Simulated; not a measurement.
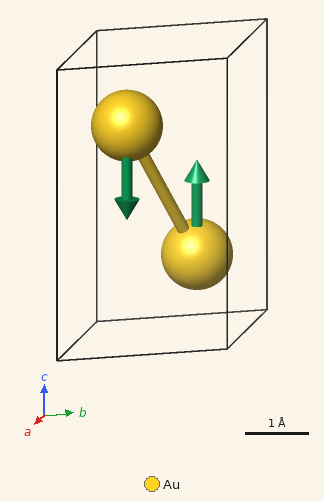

Phonons of crystalline Au, space group P6₃/mmc (No. 194), at the zone centre. The optical levels lie at 40 (×2), 152 cm⁻¹. One mode is drawn. Displacements are drawn as green arrows; their common scale and sign are arbitrary. A ball-and-stick model of the conventional cell, seen slightly off an axis. Lengths and directions refer to the drawn axes.

Theory: DFT LDA, scalar-relativistic, plane waves, PAW. Set-up: plane-wave cutoff 420 eV; k-point mesh 20 × 20 × 10; occupations fermi dirac; smearing width 0.15 eV; no spin polarisation.

The frequencies depend somewhat on the k-mesh and the smearing.

To which level does it belong?

The level at 152 cm⁻¹. This is the B₁g mode, the highest optical level, silent by symmetry (neither infrared- nor Raman-active). All motion is along c; atoms of one kind move against one another, with no net shift of their sublattice.

The LDA phonon run behind this took 25 min (wall time) on 2 threads of virtual AMD Turin (Zen 5), with a peak memory of 4.1 GiB. The host was shared, and the program was a development build.
